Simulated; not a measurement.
Start from this file.

```cif
data_structure
_symmetry_space_group_name_H-M 'P 1'
_symmetry_Int_Tables_number 1
_cell_length_a 3.8786
_cell_length_b 11.9839
_cell_length_c 3.9506
_cell_angle_alpha 90.000
_cell_angle_beta 90.000
_cell_angle_gamma 90.000
_cell_volume 183.63
loop_
_atom_site_label
_atom_site_type_symbol
_atom_site_fract_x
_atom_site_fract_y
_atom_site_fract_z
_atom_site_occupancy
Ti1 Ti 0.50000 0.84367 0.00000 1
Ti2 Ti 0.00000 0.65633 0.00000 1
Al1 Al 0.00000 0.00000 0.00000 1
Al2 Al 0.50000 0.67238 0.50000 1
Al3 Al 0.00000 0.82762 0.50000 1
Al4 Al 0.50000 0.00000 0.50000 1
Ti3 Ti 0.00000 0.34367 0.00000 1
Ti4 Ti 0.50000 0.15633 0.00000 1
Al5 Al 0.50000 0.50000 0.00000 1
Al6 Al 0.00000 0.17238 0.50000 1
Al7 Al 0.50000 0.32762 0.50000 1
Al8 Al 0.00000 0.50000 0.50000 1
```

**Give a crystallographic description of this input.**

It has the composition TiAl₂. The structure has Cmmm (No. 65) symmetry and a base-centred orthorhombic lattice. Cell content 4 Ti, 8 Al; Z = 4. About every Ti there are ten Al and two Ti (2.70 to 2.85 Å to Al, 2.97 Å to Ti). Al takes three kinds of site: 2a with eight Al and four Ti in a cuboctahedral arrangement (2.77 to 2.86 Å to Al, 2.70 Å to Ti); 4j with six Ti and six Al in a distorted cuboctahedral arrangement (2.77 to 2.85 Å to Ti, 2.69 to 2.86 Å to Al); 2c with eight Al and four Ti in a cuboctahedral arrangement (2.77 to 2.83 Å to Al, 2.72 Å to Ti). The bonds build a three-dimensional framework.

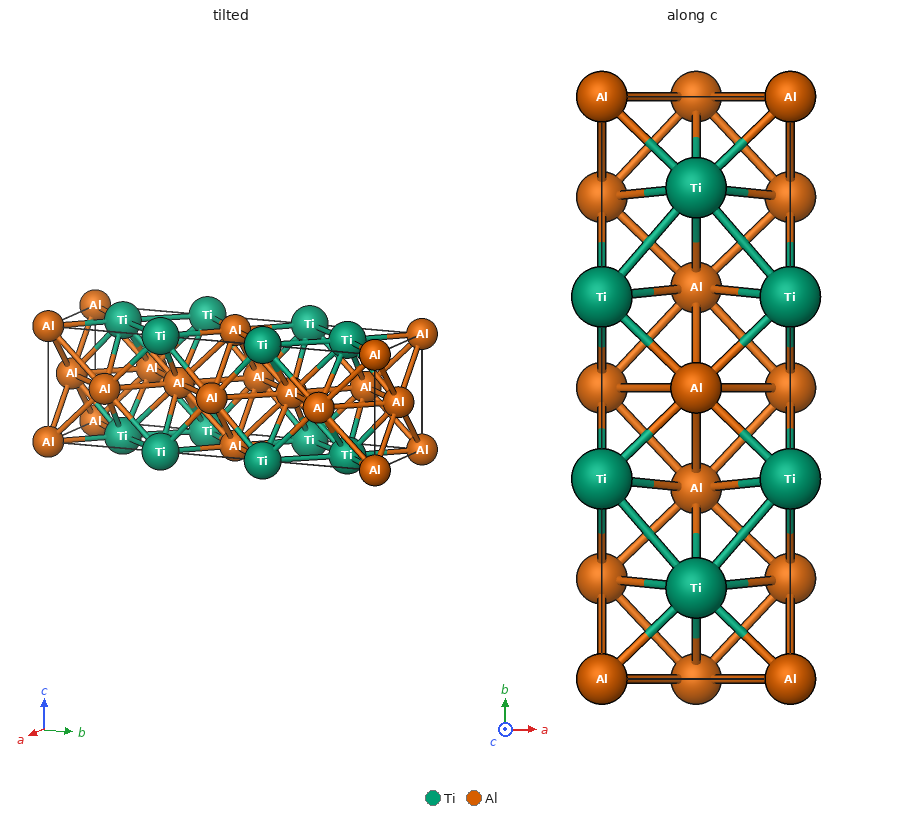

We look at a ball-and-stick model of the crystal slightly off an axis and along the c axis. The parallelepiped is the conventional unit cell. Colours: titanium teal, aluminium orange.

The structure comes from a structure as deposited in the Crystallography Open Database. The geometry was optimised with DFT PBE+D3(BJ), scalar-relativistic, plane waves, PAW.

Run time: the PBE+D3(BJ) cell relaxation behind this (6 atoms in its input) took 74 s on one thread of Intel Xeon 6975P-C (Granite Rapids), with a peak memory of 0.65 GiB. Command: `dft run input.yaml --threads 1 --pin off --max-ram 2560MiB --backend cpu --events-out ev --progress --plain --runs-dir out`. The host was shared, so the time is rough. The program was a development build.
